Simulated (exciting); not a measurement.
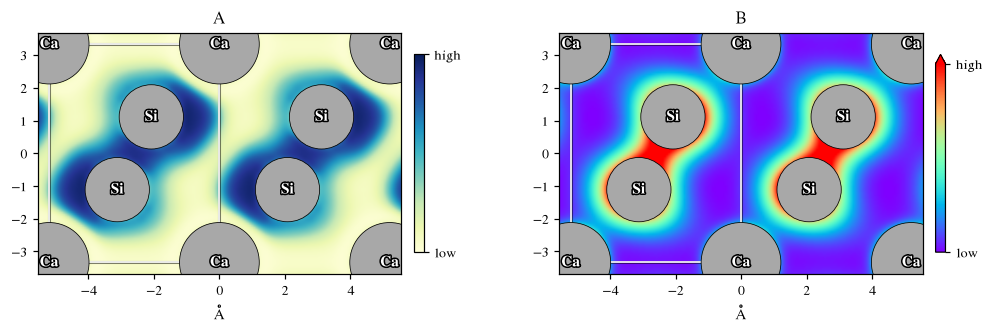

CaSi₂: 2 fields on the (110) plane of the conventional cell, with unlabelled colour scales. Grey discs cover the atomic cores.

Space group P-3m1; not relaxed (largest force 0.8 eV/Å).

All numbers below come from exciting, Kohn-Sham DFT of a periodic cell, PBE, all-electron LAPW+lo, shipped species files.

Question: Which field does each panel show? The fields are: electron density and electron localisation function.

Answer: Panel A: electron localisation function. Panel B: electron density. From the grid: Si–Si (2.45 Å): ρ is about 0.46 e/Å³ halfway; the ELF peaks at about 0.90 between the atoms. Ca–Si (3.04 Å): ρ at the midpoint is about 0.14 e/Å³; the ELF peaks at about 0.80 in the valence shell of Si, 1.1 Å from its nucleus, and drops to about 0.10 between the two atoms.

Run time: the PBE single point behind this (3 atoms in its input) took 3.7 min of wall time on one thread of Arm Neoverse V1. The command was `OMP_NUM_THREADS=1 exciting_smp`. The host was shared with other jobs, which can slow a run.
